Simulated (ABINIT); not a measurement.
## Si: geometry relaxation (part 2 of 2)

The same run, continued: Si (P6₃/mmc, 4 atoms in the cell); Kohn-Sham DFT of a periodic cell, r2SCAN, JTH PAW PBE v2.0, no spin polarisation (ABINIT 10.8.3); cutoff 489.81 eV, 8×8×4 k-mesh, fermi-dirac of 0.05 eV. The structure derives from a Materials Project entry.

Geometry of the input (Å; fractional positions):
```
3.8313  0.0000  0.0000
-1.9157  3.3180  0.0000
0.0000  0.0000  6.3326
Si 0.6667  0.3333  0.9370
Si 0.3333  0.6667  0.4370
Si 0.6667  0.3333  0.5630
Si 0.3333  0.6667  0.0630
```

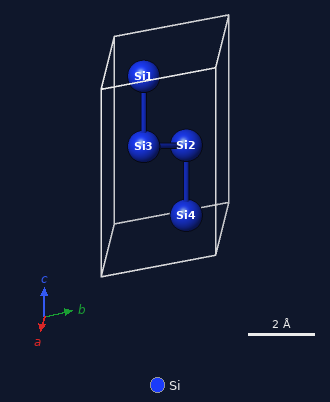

Fig. 1: The geometry at step 1 of the log (ball-and-stick view of the cell of the calculation, seen at an oblique angle; atoms are numbered from 1 in the order of the input).

### What the program printed, continued
```
     iter   Etot(hartree)      deltaE(h)  residm     nres2
 ETOT  1  -8.6524659671735    -8.652E+00 8.204E-04 1.070E-05
 ETOT  2  -8.6524659752760    -8.103E-09 2.715E-05 1.689E-06
 ETOT  3  -8.6524659927133    -1.744E-08 2.437E-03 4.997E-08

 At SCF step    3       nres2   =  5.00E-08 < tolvrs=  1.00E-07 =>converged.

Result for kinetic energy density :

--------------------------------------------------------------------------------
 Total kinetic energy density [Ha/Bohr^3]
)     Maximum=    4.5408E-02  at reduced coord.    0.6667    0.3333    0.9444
)     Minimum=    1.2412E-03  at reduced coord.    0.0000    0.0000    0.2500
   Integrated=    6.0057E+00
--------------------------------------------------------------------------------

 Cartesian components of stress tensor (hartree/bohr^3)
  sigma(1 1)=  1.59541964E-06  sigma(3 2)=  0.00000000E+00
  sigma(2 2)=  1.59541955E-06  sigma(3 1)=  0.00000000E+00
  sigma(3 3)= -2.71478745E-06  sigma(2 1)=  1.54898692E-14

--- !ResultsGS
iteration_state: {dtset: 1, itime: 2, icycle: 1, }
comment   : Summary of ground state results
lattice_vectors:
- [  7.2396079,   0.0000000,   0.0000000, ]
- [ -3.6198039,   6.2696843,   0.0000000, ]
- [  0.0000000,   0.0000000,  11.9682002, ]
lattice_lengths: [   7.23961,    7.23961,   11.96820, ]
lattice_angles: [ 90.000,  90.000, 120.000, ] # degrees, (23, 13, 12)
lattice_volume:   5.4323728E+02
convergence: {deltae: -1.744E-08, res2:  4.997E-08, residm:  2.437E-03, diffor: null, }
etotal    :  -8.65246599E+00
entropy   :   0.00000000E+00
fermie    :   2.10601071E-01
cartesian_stress_tensor: # hartree/bohr^3
- [  1.59541964E-06,   1.54898692E-14,   0.00000000E+00, ]
- [  1.54898692E-14,   1.59541955E-06,   0.00000000E+00, ]
- [  0.00000000E+00,   0.00000000E+00,  -2.71478745E-06, ]
pressure_GPa:  -4.6686E-03
xred      :
- [  6.6667E-01,   3.3333E-01,   9.3700E-01, Si]
- [  3.3333E-01,   6.6667E-01,   4.3700E-01, Si]
- [  6.6667E-01,   3.3333E-01,   5.6300E-01, Si]
- [  3.3333E-01,   6.6667E-01,   6.2996E-02, Si]
cartesian_forces: # hartree/bohr
- [  3.27300572E-27,  -3.31551319E-26,   8.26297078E-05, ]
- [  8.92637923E-28,   2.45657195E-26,   8.26297078E-05, ]
- [ -2.67791377E-27,   3.26397672E-27,  -8.26297078E-05, ]
- [ -1.48772987E-27,   5.32543570E-27,  -8.26297078E-05, ]
force_length_stats: {min:   8.26297078E-05, max:   8.26297078E-05, mean:   8.26297078E-05, }
...

 Integrated electronic density in atomic spheres:
 ------------------------------------------------
 Atom  Sphere_radius  Integrated_density
    1        1.90945          1.53648567
    2        1.90945          1.53648567
    3        1.90945          1.53648567
    4        1.90945          1.53648567

---OUTPUT-----------------------------------------------------------------------

 Cartesian coordinates (xcart) [bohr]
  3.61980393838450E+00  2.08989477835024E+00  1.12142503875591E+01
 -6.29861103506257E-11  4.17978955670048E+00  5.23015028696708E+00
  3.61980393838450E+00  2.08989477835024E+00  6.73804991421690E+00
 -6.29861103506257E-11  4.17978955670048E+00  7.53949813624912E-01
 Reduced coordinates (xred)
  6.66666666666666E-01  3.33333333333333E-01  9.37003910282991E-01
  3.33333333333333E-01  6.66666666666666E-01  4.37003910282991E-01
  6.66666666666666E-01  3.33333333333333E-01  5.62996089717009E-01
  3.33333333333333E-01  6.66666666666666E-01  6.29960897170091E-02
 Cartesian forces (fcart) [Ha/bohr]; max,rms= 8.26297E-05 4.77063E-05 (free atoms)
  3.27300571617803E-27 -3.31551319202943E-26  8.26297077569296E-05
  8.92637922594009E-28  2.45657195057603E-26  8.26297077569296E-05
 -2.67791376778203E-27  3.26397671750643E-27 -8.26297077569296E-05
 -1.48772987099002E-27  5.32543569702759E-27 -8.26297077569296E-05
 Gradient of E wrt nuclear positions in reduced coordinates (gred)
 -2.36952779637586E-26  2.19719850209398E-25 -9.88928885000258E-04
 -6.46234853557053E-27 -1.50788132496646E-25 -9.88928885000258E-04
  1.93870456067116E-26 -3.01576264993291E-26  9.88928885000258E-04
  1.07705808926175E-26 -3.87740912134232E-26  9.88928885000258E-04
 Scale of Primitive Cell (acell) [bohr]
  7.23960787683199E+00  7.23960787711851E+00  1.19682002011840E+01
 Real space primitive translations (rprimd) [bohr]
  7.23960787683199E+00  0.00000000000000E+00  0.00000000000000E+00
 -3.61980393851047E+00  6.26968433505072E+00  0.00000000000000E+00
  0.00000000000000E+00  0.00000000000000E+00  1.19682002011840E+01
 Unitary Cell Volume (ucvol) [Bohr^3]=  5.43237278515258E+02
 Angles (23,13,12)= [degrees]
  9.00000000000000E+01  9.00000000000000E+01  1.19999999999554E+02
 Lengths [Bohr]
  7.23960787683199E+00  7.23960787711851E+00  1.19682002011840E+01
 Stress tensor in cartesian coordinates (strten) [Ha/bohr^3]
  1.59541964090478E-06  1.54898692014672E-14  0.00000000000000E+00
  1.54898692014672E-14  1.59541955030819E-06  0.00000000000000E+00
  0.00000000000000E+00  0.00000000000000E+00 -2.71478744792589E-06
 Total energy (etotal) [Ha]= -8.65246599271328E+00

 Difference of energy with previous step (new-old):
           Absolute (Ha)=-5.87225E-07
           Relative     =-6.78679E-08

--- Iteration: ( 3/60) Internal Cycle: (1/1)
--------------------------------------------------------------------------------

---SELF-CONSISTENT-FIELD CONVERGENCE--------------------------------------------

--- !BeginCycle
iteration_state: {dtset: 1, itime: 3, icycle: 1, }
solver: {iscf: 17, nstep: 100, nline: 4, wfoptalg: 10, }
tolerances: {tolvrs: 1.00E-07, }
...

     iter   Etot(hartree)      deltaE(h)  residm     nres2
 ETOT  1  -8.6524666043751    -8.652E+00 1.274E-05 4.568E-05
 ETOT  2  -8.6524663907638     2.136E-07 3.106E-09 6.533E-06
 ETOT  3  -8.6524663565395     3.422E-08 2.462E-09 2.024E-07
 ETOT  4  -8.6524663631342    -6.595E-09 8.656E-10 7.105E-08

 At SCF step    4       nres2   =  7.11E-08 < tolvrs=  1.00E-07 =>converged.

Result for kinetic energy density :

--------------------------------------------------------------------------------
 Total kinetic energy density [Ha/Bohr^3]
)     Maximum=    4.5425E-02  at reduced coord.    0.6667    0.3333    0.9444
)     Minimum=    1.2416E-03  at reduced coord.    0.0000    0.0000    0.2500
   Integrated=    6.0058E+00
--------------------------------------------------------------------------------

 Cartesian components of stress tensor (hartree/bohr^3)
  sigma(1 1)=  1.73489456E-07  sigma(3 2)=  0.00000000E+00
  sigma(2 2)=  1.73489365E-07  sigma(3 1)=  0.00000000E+00
  sigma(3 3)= -2.87975081E-07  sigma(2 1)=  1.54691479E-14

--- !ResultsGS
iteration_state: {dtset: 1, itime: 3, icycle: 1, }
comment   : Summary of ground state results
lattice_vectors:
- [  7.2385216,   0.0000000,   0.0000000, ]
- [ -3.6192608,   6.2687436,   0.0000000, ]
- [  0.0000000,   0.0000000,  11.9712384, ]
lattice_lengths: [   7.23852,    7.23852,   11.97124, ]
lattice_angles: [ 90.000,  90.000, 120.000, ] # degrees, (23, 13, 12)
lattice_volume:   5.4321213E+02
convergence: {deltae: -6.595E-09, res2:  7.105E-08, residm:  8.656E-10, diffor: null, }
etotal    :  -8.65246636E+00
entropy   :   0.00000000E+00
fermie    :   2.10626129E-01
cartesian_stress_tensor: # hartree/bohr^3
- [  1.73489456E-07,   1.54691479E-14,   0.00000000E+00, ]
- [  1.54691479E-14,   1.73489365E-07,   0.00000000E+00, ]
- [  0.00000000E+00,   0.00000000E+00,  -2.87975081E-07, ]
pressure_GPa:  -5.7865E-04
xred      :
- [  6.6667E-01,   3.3333E-01,   9.3703E-01, Si]
- [  3.3333E-01,   6.6667E-01,   4.3703E-01, Si]
- [  6.6667E-01,   3.3333E-01,   5.6297E-01, Si]
- [  3.3333E-01,   6.6667E-01,   6.2974E-02, Si]
cartesian_forces: # hartree/bohr
- [ -2.38072501E-27,  -1.92431712E-26,  -7.64146611E-05, ]
- [ -3.58732407E-43,   1.23706100E-26,  -7.64146611E-05, ]
- [  4.76145003E-27,   6.87256114E-27,   7.64146611E-05, ]
- [ -2.38072501E-27,  -3.58753931E-38,   7.64146611E-05, ]
force_length_stats: {min:   7.64146611E-05, max:   7.64146611E-05, mean:   7.64146611E-05, }
...

 Integrated electronic density in atomic spheres:
 ------------------------------------------------
 Atom  Sphere_radius  Integrated_density
    1        1.90945          1.53644598
    2        1.90945          1.53644598
    3        1.90945          1.53644598
    4        1.90945          1.53644598

---OUTPUT-----------------------------------------------------------------------

 Cartesian coordinates (xcart) [bohr]
  3.61926079828102E+00  2.08958119626527E+00  1.12173589342348E+01
 -6.29764882770441E-11  4.17916239253054E+00  5.23173973153269E+00
  3.61926079828102E+00  2.08958119626527E+00  6.73949867387145E+00
 -6.29764882770441E-11  4.17916239253054E+00  7.53879471169382E-01
 Reduced coordinates (xred)
  6.66666666666666E-01  3.33333333333333E-01  9.37025774139703E-01
  3.33333333333333E-01  6.66666666666666E-01  4.37025774139703E-01
  6.66666666666666E-01  3.33333333333333E-01  5.62974225860297E-01
  3.33333333333333E-01  6.66666666666666E-01  6.29742258602970E-02
 Cartesian forces (fcart) [Ha/bohr]; max,rms= 7.64147E-05 4.41180E-05 (free atoms)
 -2.38072501382368E-27 -1.92431711855539E-26 -7.64146611448440E-05
 -3.58732406867153E-43  1.23706100478330E-26 -7.64146611448440E-05
  4.76145002764736E-27  6.87256113775676E-27  7.64146611448440E-05
 -2.38072501382368E-27 -3.58753930811565E-38  7.64146611448440E-05
 Gradient of E wrt nuclear positions in reduced coordinates (gred)
  1.72329294281881E-26  1.12014041283223E-25  9.14778126233100E-04
  2.59669227451716E-42 -7.75481824268464E-26  9.14778126233100E-04
 -3.44658588563762E-26 -2.58493941422821E-26 -9.14778126233100E-04
  1.72329294281881E-26 -8.61646471409404E-27 -9.14778126233100E-04
 Scale of Primitive Cell (acell) [bohr]
  7.23852159662501E+00  7.23852159691149E+00  1.19712384054041E+01
 Real space primitive translations (rprimd) [bohr]
  7.23852159662501E+00  0.00000000000000E+00  0.00000000000000E+00
 -3.61926079840697E+00  6.26874358879582E+00  0.00000000000000E+00
  0.00000000000000E+00  0.00000000000000E+00  1.19712384054041E+01
 Unitary Cell Volume (ucvol) [Bohr^3]=  5.43212131562280E+02
 Angles (23,13,12)= [degrees]
  9.00000000000000E+01  9.00000000000000E+01  1.19999999999554E+02
 Lengths [Bohr]
  7.23852159662501E+00  7.23852159691149E+00  1.19712384054041E+01
 Stress tensor in cartesian coordinates (strten) [Ha/bohr^3]
  1.73489455949092E-07  1.54691478507421E-14  0.00000000000000E+00
  1.54691478507421E-14  1.73489365468951E-07  0.00000000000000E+00
  0.00000000000000E+00  0.00000000000000E+00 -2.87975080720667E-07
 Total energy (etotal) [Ha]= -8.65246636313420E+00

 Difference of energy with previous step (new-old):
           Absolute (Ha)=-3.70421E-07
           Relative     =-4.28110E-08

 At Broyd/MD step   3, gradients are converged :
  max grad (force/stress) = 7.6415E-05 < tolmxf= 2.0000E-04 ha/bohr (free atoms)

================================================================================

 ----iterations are completed or convergence reached----

 Mean square residual over all n,k,spin=   98.444E-12; max=  86.562E-11
 reduced coordinates (array xred) for    4 atoms
       0.666666666667      0.333333333333      0.937025774140
       0.333333333333      0.666666666667      0.437025774140
       0.666666666667      0.333333333333      0.562974225860
       0.333333333333      0.666666666667      0.062974225860
 rms dE/dt=  5.2815E-04; max dE/dt=  9.1478E-04; dE/dt below (all hartree)
    1       0.000000000000      0.000000000000      0.000914778126
    2      -0.000000000000     -0.000000000000      0.000914778126
    3      -0.000000000000      0.000000000000     -0.000914778126
    4       0.000000000000      0.000000000000     -0.000914778126

 cartesian coordinates (angstrom) at end:
    1      1.91523033346560     1.10575874864485     5.93597071048916
    2     -0.00000000003333     2.21151749728970     2.76851743742468
    3      1.91523033346560     1.10575874864485     3.56638910870428
    4     -0.00000000003333     2.21151749728970     0.39893583563980

 cartesian forces (hartree/bohr) at end:
    1     -0.00000000000000    -0.00000000000000    -0.00007641466114
    2     -0.00000000000000     0.00000000000000    -0.00007641466114
    3      0.00000000000000     0.00000000000000     0.00007641466114
    4     -0.00000000000000    -0.00000000000000     0.00007641466114
 frms,max,avg= 4.4118025E-05 7.6414661E-05   0.000E+00  0.000E+00  0.000E+00 h/b

 cartesian forces (eV/Angstrom) at end:
    1     -0.00000000000000    -0.00000000000000    -0.00392939986424
    2     -0.00000000000000     0.00000000000000    -0.00392939986424
    3      0.00000000000000     0.00000000000000     0.00392939986424
    4     -0.00000000000000    -0.00000000000000     0.00392939986424
 frms,max,avg= 2.2686401E-03 3.9293999E-03   0.000E+00  0.000E+00  0.000E+00 e/A
 length scales=  7.238521596625  7.238521596911 11.971238405404 bohr
              =  3.830460666965  3.830460667116  6.334906546129 angstroms
 Fermi (or HOMO) energy (eV) =   5.73143   Average Vxc (eV)=  -9.99881
 Eigenvalues (   eV  ) for nkpt=  30  k points:
 kpt#   1, nband= 12, wtk=  0.00391, kpt=  0.0000  0.0000  0.0000 (reduced coord)
  -7.35193   -4.95541   -2.10081    3.82313    3.82313    5.06912    5.43633    5.43633
   6.80220    7.60623    7.60623    7.98999
 prteigrs : prtvol=0 or 1, do not print more k-points.

--- !EnergyTerms
iteration_state     : {dtset: 1, itime: 3, icycle: 1, }
comment             : Components of total free energy in Hartree
kinetic             :  6.00580878371404E+00
hartree             :  1.12342439128466E+00
xc                  : -9.09242301039178E+00
Ewald energy        : -1.67455678852048E+01
psp_core            :  5.57546214670446E-01
local_psp           : -4.65670000617872E+00
PAW spherical_terms :  1.41554462067092E+01
internal            : -8.65246530539701E+00
'-kT*entropy'       : -1.16364339531599E-06
total_energy        : -8.65246646904040E+00
total_energy_eV     : -2.35445607069458E+02
...

--- !EnergyTermsDC
iteration_state     : {dtset: 1, itime: 3, icycle: 1, }
comment             : '"Double-counting" decomposition of free energy'
band_energy         : -6.85951247890656E-02
Ewald energy        : -1.67455678852048E+01
psp_core            :  5.57546214670446E-01
xc_dc               : -3.12368488945341E+00
PAW spherical_terms :  1.07278364852861E+01
internal            : -8.65246519949080E+00
'-kT*entropy'       : -1.16364339531599E-06
total_energy_dc     : -8.65246636313420E+00
total_energy_dc_eV  : -2.35445604187603E+02
...

--- !EnergyTermsWithPAWCore
iteration_state     : {dtset: 1, itime: 3, icycle: 1, }
comment             : 'Components of total free energy, including PAW core contributions'
Total energy        : -1.16061977403302E+03
Total energy DC     : -1.16061977392711E+03
Total energy (eV)   : -3.15820729559357E+04
Total energy DC (eV): -3.15820729530539E+04
...

 rms coord change=  2.0366E-05   atom, delta coord (reduced):
     1        0.000000000000      0.000000000000      0.000035274140
     2        0.000000000000      0.000000000000      0.000035274140
     3        0.000000000000      0.000000000000     -0.000035274140
     4        0.000000000000      0.000000000000     -0.000035274140

 Cartesian components of stress tensor (hartree/bohr^3)
  sigma(1 1)=  1.73489456E-07  sigma(3 2)=  0.00000000E+00
  sigma(2 2)=  1.73489365E-07  sigma(3 1)=  0.00000000E+00
  sigma(3 3)= -2.87975081E-07  sigma(2 1)=  1.54691479E-14

-Cartesian components of stress tensor (GPa)         [Pressure= -5.7865E-04 GPa]
- sigma(1 1)=  5.10423602E-03  sigma(3 2)=  0.00000000E+00
- sigma(2 2)=  5.10423336E-03  sigma(3 1)=  0.00000000E+00
- sigma(3 3)= -8.47251939E-03  sigma(2 1)=  4.55118043E-10

== END DATASET(S) ==============================================================
================================================================================

 -outvars: echo values of variables after computation  --------
            acell      7.2385215966E+00  7.2385215969E+00  1.1971238405E+01 Bohr
           etotal     -8.6524663631E+00
            fcart     -2.3807250138E-27 -1.9243171186E-26 -7.6414661145E-05
                      -3.5873240687E-43  1.2370610048E-26 -7.6414661145E-05
                       4.7614500276E-27  6.8725611378E-27  7.6414661145E-05
                      -2.3807250138E-27 -3.5875393081E-38  7.6414661145E-05
            rprim      1.0000000000E+00  0.0000000000E+00  0.0000000000E+00
                      -4.9999999999E-01  8.6602540379E-01  0.0000000000E+00
                       0.0000000000E+00  0.0000000000E+00  1.0000000000E+00
           strten      1.7348945595E-07  1.7348936547E-07 -2.8797508072E-07
                       0.0000000000E+00  0.0000000000E+00  1.5469147851E-14
           xangst      1.9152303335E+00  1.1057587486E+00  5.9359707105E+00
                      -3.3325722396E-11  2.2115174973E+00  2.7685174374E+00
                       1.9152303335E+00  1.1057587486E+00  3.5663891087E+00
                      -3.3325722396E-11  2.2115174973E+00  3.9893583564E-01
             xred      6.6666666667E-01  3.3333333333E-01  9.3702577414E-01
                       3.3333333333E-01  6.6666666667E-01  4.3702577414E-01
                       6.6666666667E-01  3.3333333333E-01  5.6297422586E-01
                       3.3333333333E-01  6.6666666667E-01  6.2974225860E-02
 Calculation completed.
```

### Trajectory as extended XYZ (Å, eV, eV/Å), 3 frames, from step=0 to step=2
```
4
Lattice="3.8313 0.0000 0.0000 -1.9157 3.3180 0.0000 0.0000 0.0000 6.3326" Properties=species:S:1:pos:R:3:forces:R:3 step=0 energy=-235.44558
Si    1.9157    1.1060    5.9336    0.0000   0.0000   0.0083
Si    0.0000    2.2120    2.7673    0.0000   0.0000   0.0083
Si    1.9157    1.1060    3.5653    0.0000   0.0000  -0.0083
Si    0.0000    2.2120    0.3990    0.0000   0.0000  -0.0083
4
Lattice="3.8310 0.0000 0.0000 -1.9155 3.3178 0.0000 0.0000 0.0000 6.3333" Properties=species:S:1:pos:R:3:forces:R:3 step=1 energy=-235.44559
Si    1.9155    1.1059    5.9343    0.0000   0.0000   0.0042
Si    0.0000    2.2118    2.7677    0.0000   0.0000   0.0042
Si    1.9155    1.1059    3.5656    0.0000   0.0000  -0.0042
Si    0.0000    2.2118    0.3990    0.0000   0.0000  -0.0042
4
Lattice="3.8305 0.0000 0.0000 -1.9152 3.3173 0.0000 0.0000 0.0000 6.3349" Properties=species:S:1:pos:R:3:forces:R:3 step=2 energy=-235.44560
Si    1.9152    1.1058    5.9360    0.0000   0.0000  -0.0039
Si    0.0000    2.2115    2.7685    0.0000   0.0000  -0.0039
Si    1.9152    1.1058    3.5664    0.0000   0.0000   0.0039
Si    0.0000    2.2115    0.3989    0.0000   0.0000   0.0039
```

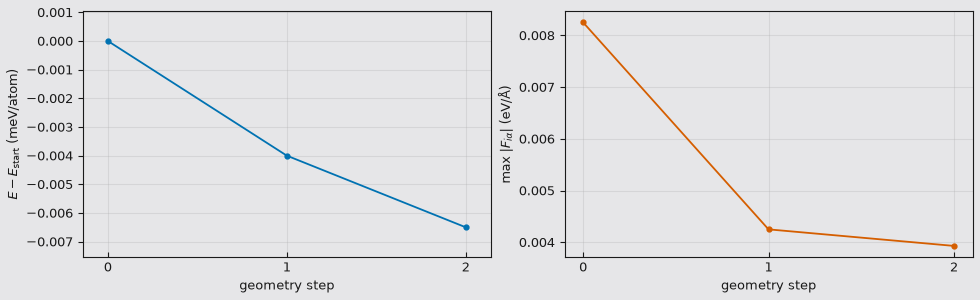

Fig. 2: Progress of the relaxation, step by step (steps are counted from 0). No atom moves by more than 0.005 Å relative to the cell. The space group stays P6_3/mmc (No. 194). The energy falls by next to nothing (0.0 meV per atom) in 2 geometry steps. Largest force component: 0.0083 eV/Å at the start, 0.0039 eV/Å at the end. (Atoms are counted from 1 in the order of the input.)

Cost: the r2SCAN cell relaxation behind this (4 atoms in its input) took 78 s on 4 MPI ranks of AMD EPYC 9R45 (Zen 5). Command: `mpirun --bind-to none -np 4 abinit run.abi > log 2>&1`. The host was shared with other jobs.
